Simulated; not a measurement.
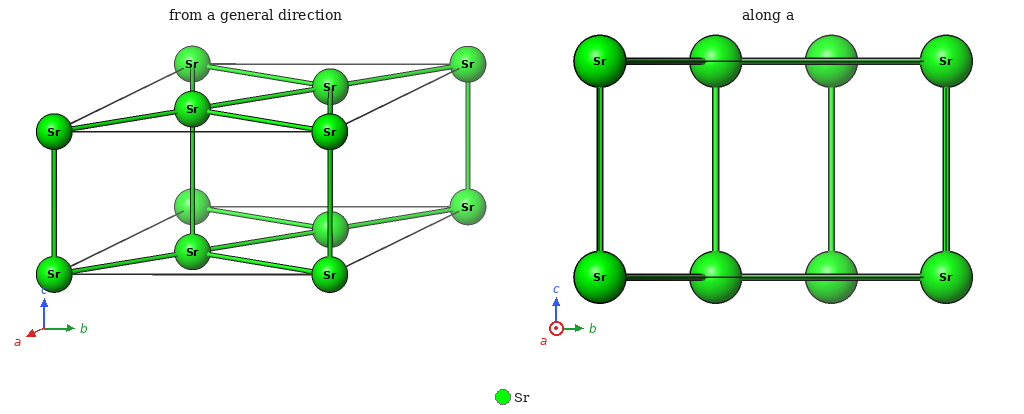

Drawn in the ball-and-stick manner and seen from a general direction and along the a axis. The unit cell is outlined; an atom on or near a face, edge or corner is repeated at each equivalent position.

The lattice constants are a = 7.066 Å, b = 7.066 Å, c = 3.817 Å, α = 90.00°, β = 90.00°, γ = 120.00°.

### What is the number of atoms per cell?

3 (strontium), counting shared atoms by their share.

### How far does the bonding extend?

The bonds build a three-dimensional framework.

### Identify the parent structure behind the distortion.

Strictly the space group is P-62m (No. 189, within 0.01 Å). It is a distorted form of a primitive hexagonal structure, space group P6/mmm (No. 191) within 0.25 Å: simple hexagonal.

Its origin is a structure listed in the Materials Project. Earlier steps of the study may have refined or changed the cell and positions. It went into a calculation with the program.

The PBE single point behind this (3 atoms in its input) needed 8.1 s of wall time on one thread (processor not recorded). Launch command: `dft run input.yaml --threads 1 --pin off --max-ram 1331MiB --backend cpu --events-out ev --progress --plain --runs-dir out`. The program was a development build.
